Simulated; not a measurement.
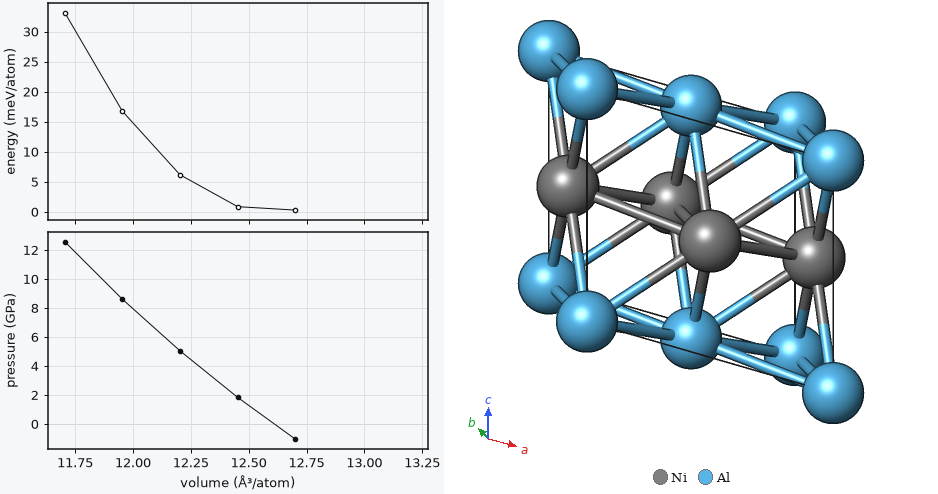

The plot gives the computed energy and pressure against volume for AlNi, space group C2/m (No. 12). The conventional cell is drawn beside the plot.

Structure:
```
CELL_PARAMETERS angstrom
2.30068 -1.39468 0.00000
2.30068 1.39468 0.00000
-1.35645 0.00000 3.88084
ATOMIC_POSITIONS crystal
Ni 0.50000 0.50000 0.50000
Al 0.00000 0.00000 0.00000
```

Computed with an electronic-structure code: all-electron LAPW DFT, collinear spins; energies at scaled volumes of the given cell, shape and fractions fixed, counted from the fit's minimum, third-order Birch-Murnaghan fit. Level: PBE, collinear spin.

- k mesh: 11×11×7
- occupations: Fermi–Dirac
- smearing width: 0.05 eV
- potentials: all electron LAPW, scalar relativistic
- program settings: basis error eV/atom 0.0005

The points at volume 12.95 Å³/atom and 13.20 Å³/atom are left out of the plot. What values does the calculation give there?

```csv
volume (Å³/atom),energy (meV/atom),pressure (GPa)
12.95,3.98,-3.63
13.20,11.45,-5.96
```

Keep in mind: the program warns: seeded moment not kept; the atomic fractions, and in a volume scan the shape, are frozen while scaling, which makes layered, chain and framework solids too stiff.

Time and hardware: a run of the PBE equation of state behind this (2 atoms in its input) needed 9.3 min on 2 threads of Arm Neoverse V1. The host was shared with other jobs. The program was a development build.
